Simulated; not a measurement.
System: InSe, space group P-6m2, 8 atoms in the cell.

```cif
data_structure
_symmetry_space_group_name_H-M 'P 1'
_symmetry_Int_Tables_number 1
_cell_length_a 4.0473
_cell_length_b 4.0473
_cell_length_c 18.0521
_cell_angle_alpha 90.000
_cell_angle_beta 90.000
_cell_angle_gamma 120.000
_cell_volume 256.09
loop_
_atom_site_label
_atom_site_type_symbol
_atom_site_fract_x
_atom_site_fract_y
_atom_site_fract_z
_atom_site_occupancy
In1 In 0.33333 0.66667 0.07739 1
In2 In 0.33333 0.66667 0.92261 1
In3 In 0.00000 0.00000 0.42261 1
In4 In 0.00000 0.00000 0.57739 1
Se1 Se 0.33333 0.66667 0.35298 1
Se2 Se 0.33333 0.66667 0.64702 1
Se3 Se 0.66667 0.33333 0.14700 1
Se4 Se 0.66667 0.33333 0.85300 1
```

Level of theory: PBEsol, built-in PAW, no spin polarisation, no spin-orbit coupling, 8×8×2 k mesh, 420 eV cutoff.

What does the calculation give for the electronic structure? The path is Γ–M–K–Γ–A–L–H–A|L–M|K–H.

The bands leave a gap. The gap along this path is 0.64 eV and direct: both edges lie at Γ. The top valence level at Γ is a single band, not degenerate (spin aside). The top valence band spans 1.5 eV and the lowest conduction band 1.9 eV. The direct gaps are 2.91 eV at L, 0.64 eV at Γ and 1.69 eV at A.

Spin-orbit coupling is left out, which matters for In and Se. The PAW data sets were made with another functional. LDA, GGA and most meta-GGA functionals understate gaps. Most measured crystals of this composition in the Crystallography Open Database have another space group (No. 160).

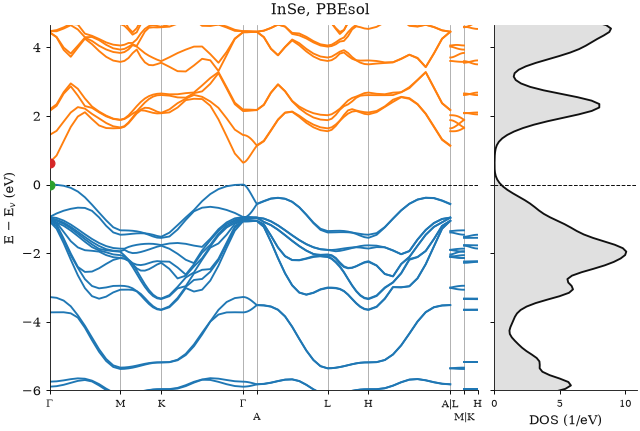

Band structure and density of states. Energies are counted from the top of the valence band. The DOS curve is built from the levels of the k mesh with Gaussians 0.55 eV wide, which also blur the band edges; ripples of that width can come from the mesh.

Cost: the PBEsol band structure behind this (8 atoms in its input) took 89 s (wall time) on 4 threads of Arm Neoverse V1, with a peak memory of 1.5 GiB. The command was `dft run input.yaml --threads 4 --pin off --max-ram 11264MiB --backend cpu --events-out ev --progress --plain --runs-dir out`. The host was shared with other jobs. The program was a development build.
